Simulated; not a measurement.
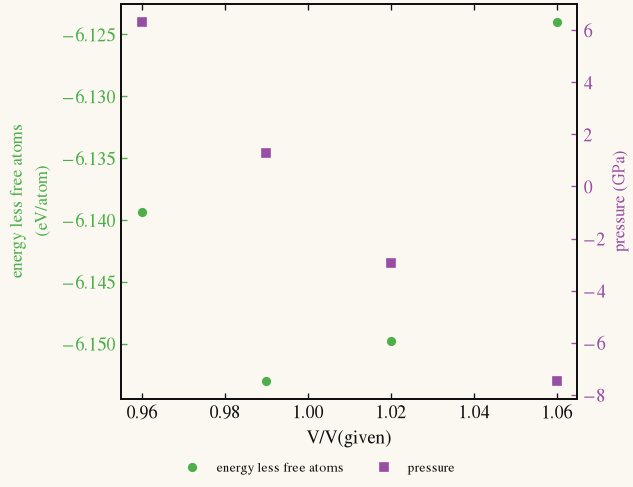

Energy less free atoms and pressure against V/V(given) for TeRh, space group P6_3/mmc (No. 194).

V(given) is 19.51 Å³/atom.

The energy less free atoms is −6.1394 eV/atom at V/V(given) 0.96 and −6.1240 eV/atom at 1.06; the lowest computed point is at V/V(given) 0.99 (−6.1530 eV/atom). The pressure falls from 6.3 GPa at V/V(given) 0.96 to −7.5 GPa at 1.06, and changes sign near 1.00.

Computed with an electronic-structure code: periodic Kohn-Sham DFT of a crystal at fixed atoms, scaled to the stated factor times the given cell; pressure positive in compression, energy less spherical unpolarised free atoms. Level: PBEsol.

- method: all-electron LAPW
- relativity: scalar
- k mesh: 10×10×6
- occupations: Fermi–Dirac
- smearing width: 0.05 eV
- basis error target: 1 (meV/atom)
- nucleus: Gaussian

Starting cell:
```
Te Rh
1.0
     3.99000    0.00000    0.00000
    -1.99500    3.45540    0.00000
     0.00000    0.00000    5.66000
Te Rh
2 2
Cartesian
  0.0000 2.3036 1.4150
  1.9950 1.1518 4.2450
  0.0000 0.0000 0.0000
  0.0000 0.0000 2.8300
```

Keep in mind: no spin-orbit coupling on heavy atoms; the atomic fractions, and in a volume scan the shape, are frozen while scaling, which makes layered, chain and framework solids too stiff.

Cost: 4 timed runs behind this (inputs of 4 atoms) needed 97 s to 1.7 min of wall time each, on one thread of Arm Neoverse V1. Launch command: `dft run input.yaml --threads 1 --pin off --max-ram 4096MiB --backend cpu --events-out ev --progress --plain --runs-dir out`. The hosts were shared with other jobs. The program was a development build.
